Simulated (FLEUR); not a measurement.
```cif
data_structure
_symmetry_space_group_name_H-M 'P 1'
_symmetry_Int_Tables_number 1
_cell_length_a 4.4380
_cell_length_b 4.4380
_cell_length_c 4.4380
_cell_angle_alpha 90.000
_cell_angle_beta 90.000
_cell_angle_gamma 90.000
_cell_volume 87.41
loop_
_atom_site_label
_atom_site_type_symbol
_atom_site_fract_x
_atom_site_fract_y
_atom_site_fract_z
_atom_site_occupancy
Co1 Co 0.86000 0.64000 0.36000 1
Co2 Co 0.64000 0.36000 0.86000 1
Co3 Co 0.36000 0.86000 0.64000 1
Co4 Co 0.14000 0.14000 0.14000 1
Si1 Si 0.15700 0.34300 0.65700 1
Si2 Si 0.34300 0.65700 0.15700 1
Si3 Si 0.65700 0.15700 0.34300 1
Si4 Si 0.84300 0.84300 0.84300 1
```

Space group P2₁3; spin-polarised.

Level of theory: Kohn-Sham DFT of a periodic cell, Xalpha, all-electron in FLEUR.

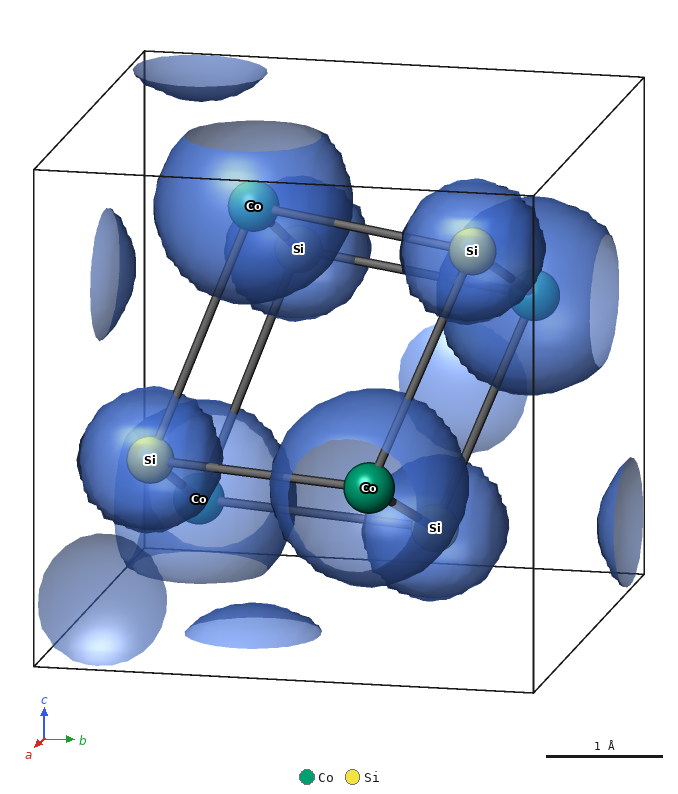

CoSi. Isosurface of the electron density at 0.8 e/Å³ (blue), seen slightly off an axis. Sticks mark near contacts.

The calculation treats all electrons.

How is the density connected at this value?

Answer. At this value the density breaks into separate islands. It bridges none of the near contacts. It is pinched off along the shortest Co–Si (2.28 Å), Co–Si (2.33 Å) and Co–Si (2.47 Å) contacts. On the grid the lowest density along these lines, outside the cores, is 0.49 e/Å³ (Co–Si, 2.28 Å), 0.47 e/Å³ (Co–Si, 2.33 Å) and 0.39 e/Å³ (Co–Si, 2.47 Å).

The Xalpha band structure behind this (8 atoms in its input) took 22 min of wall time on one thread of Arm Neoverse V1. Command: `inpgen -f crystal.txt -profile fastHighL; fleur_MPI; fleur_MPI (bands)`. The host was shared, so the time is rough.
